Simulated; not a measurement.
## A point defect in Ga2O3: an electron-density study

Supercell: a = 6.07 Å, b = 7.50 Å, c = 9.49 Å, α = 91.10°, β = 99.20°, γ = 101.68°.

Level of theory: DFT PBE, scalar-relativistic, plane waves, PAW.

Core electrons are frozen (PAW), so the maps are meaningful between the atoms, not at the nuclei.

## 1. The defect

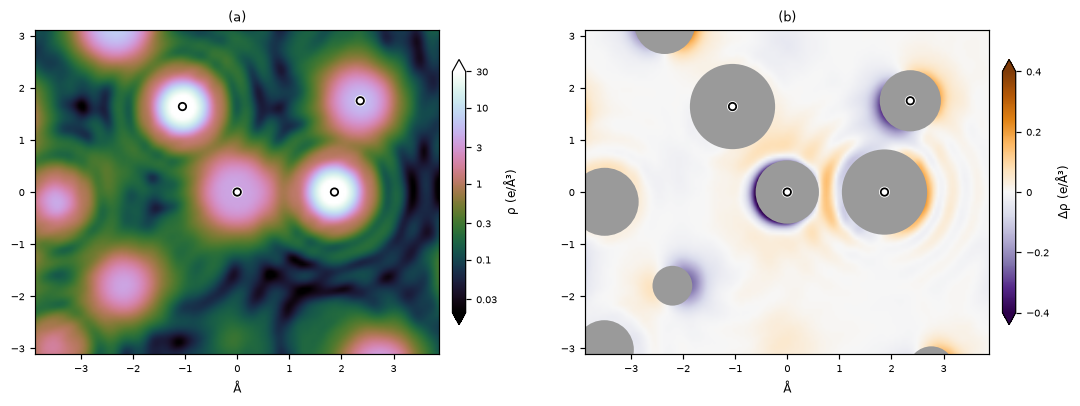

A point defect in Ga2O3, in a 40-site supercell (relaxed): (a) valence pseudo-density and (b) its difference from the perfect crystal, on a plane through the defect site (centre) and two of its neighbours; periodic copies of the defect may show near the edges. Circles mark nuclei; grey discs cover the cores in (b).

Host space group C2/m; k mesh 2×2×1, Gaussian smearing of 0.05 eV; spin-polarised. Periodic copies of the defect are only 6.1 Å apart, so its states may overlap. The defect started at one place with small seeded moments; other sites and spin states weren't tried.

> Which defect is it: N on an oxygen site, a gallium vacancy or interstitial Li?

N on an oxygen site: the site holds an atom whose density differs from that of its host twins. Counted by group (filled d shells left out), the cell holds 1 valence electron fewer than the perfect one.

## 2. Spin

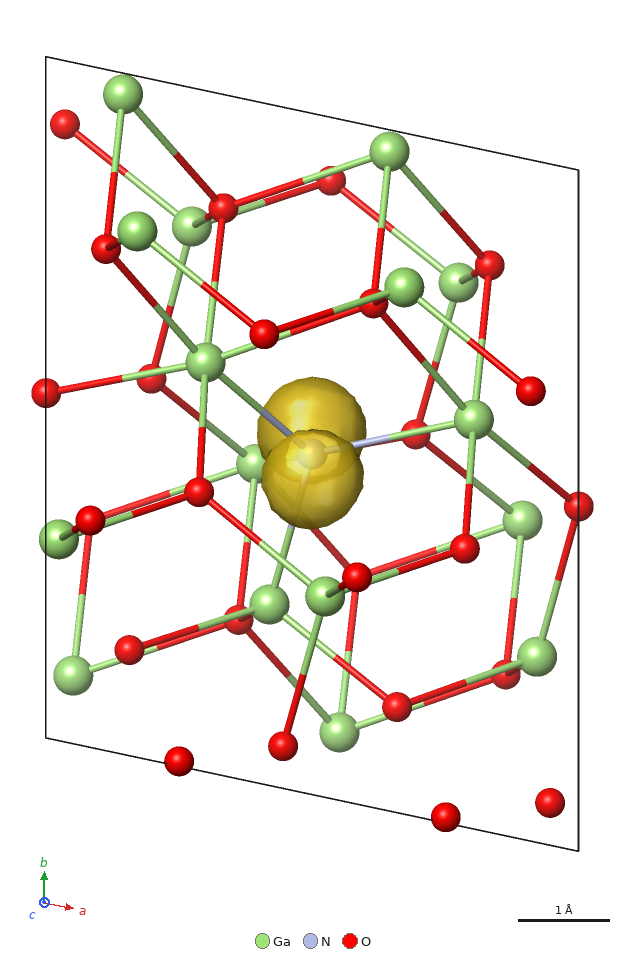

N on an oxygen site in Ga2O3 (40-site supercell, relaxed). Spin density (up less down): yellow surfaces at +0.15, none at −0.15 e/Å³, in the supercell (defect at the centre) seen along the c axis.

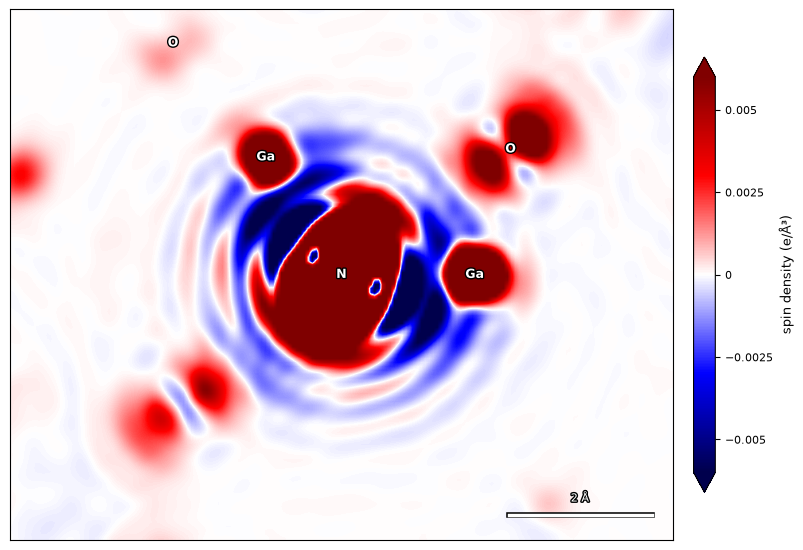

The same field as a map on a plane through the defect site (centre) and two of its neighbours; periodic copies of the defect may show near the edges.

> What does the spin density show?

The supercell carries 1.0 μB.
- The unpaired spin is localised: about 95 % of it stands above the even share that like atoms far from the site hold, and about 80 % lies on the four atoms within 2.0 Å of the site, out of 40. The largest shares are on the N atom at the site (80 %).
- Shares are sums over atomic cells sized by the Bader volumes, so neighbours' cells catch the tails of the central atom's orbitals, and their own moments can be near zero or opposite.

## 3. States near the Fermi level

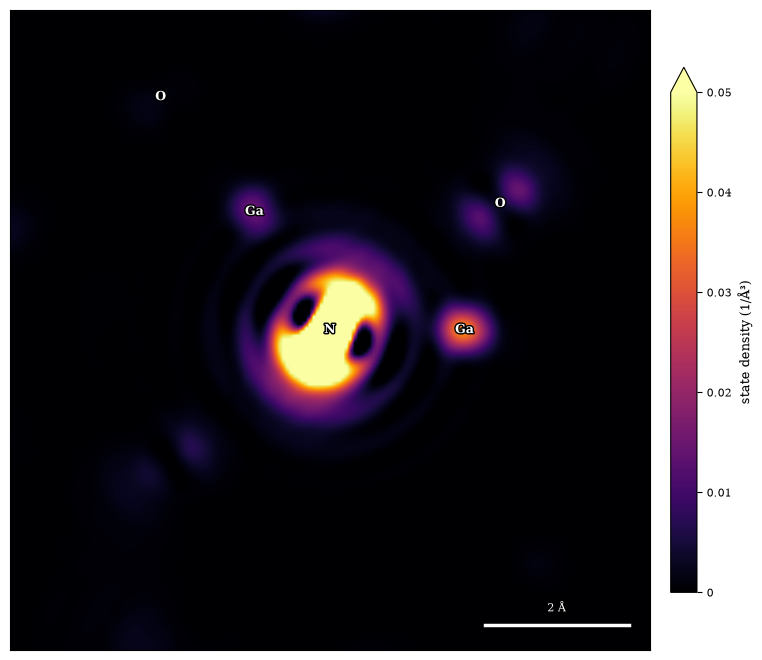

*N on an oxygen site in Ga2O3 (40-site supercell, relaxed). Density of the Kohn–Sham states between +0.54 and +0.72 eV from the Fermi level (set midway between the highest filled and lowest empty level), scaled to one electron: a map on a plane through the defect site (centre) and two of its neighbours; periodic copies of the defect may show near the edges.*

> Is this a localised defect state, and where does it sit?

The state is localised: about 90 % of it stands above the even share that like atoms far from the site hold, and about 75 % lies on the four atoms within 2.0 Å of the site, out of 40. The largest shares are on the N atom at the site (70 %).
Shares are sums over atomic cells sized by the Bader volumes.
Projected on a minimal set of atomic orbitals, a measure other than the cells, its character is N 2p (75 %) and O 2p (20 %).
The window holds 1 spin-orbital, empty, all of one spin.
The perfect supercell's gap on this k mesh is 2.4 eV (semilocal functionals narrow gaps, and a coarse mesh can miss the band edges).

## 4. Changing the charge

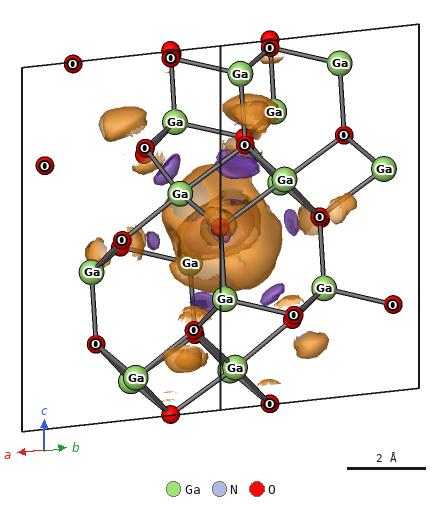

N on an oxygen site in Ga2O3 (40-site supercell, charge −1 at the neutral defect's positions). Change of density from the neutral defect, for each electron added, positive where density is gained: orange surfaces at +0.008 and purple ones at −0.008 1/Å³, in the supercell (defect at the centre) seen along [110] (the regions close to the nuclei are left out). Cores are masked to 0.8 Å (Ga), 0.6 Å (N) and 0.6 Å (O).

Host space group C2/m; k mesh 2×2×1, Gaussian smearing of 0.05 eV; spin-polarised; the charge is compensated by a uniform background, with no correction for the cell's size. Periodic copies of the defect are only 6.1 Å apart, so its states may overlap. The defect started at one place with small seeded moments; other sites and spin states weren't tried.

> Where does the charge come from or go?

The map is the change of the whole density, so it holds the host's screening as well as the carrier: about 35 % of it stands above the even share that like atoms far from the site hold, and about 40 % lies on the four atoms within 2.0 Å of the site, out of 40. The largest shares are on the N atom at the site (30 %).
Shares are sums over atomic cells sized by the Bader volumes.
The moment goes from 1.0 to 0.1 μB.
The moment changes by about one μB, so the electron added is of one spin; this alone doesn't say whether it belongs to the defect or to a host band.

Cost: 5 timed runs behind this (inputs of 40 atoms) needed 11 s to 3.8 min of wall time each (median 1.7 min), on 4 threads of Arm Neoverse N1. Launch command: `dft run input.yaml --threads 4 --pin off --max-ram 10240MiB --backend cpu --events-out ev --progress --plain --runs-dir out`. The machines were shared, and the program was a development build.
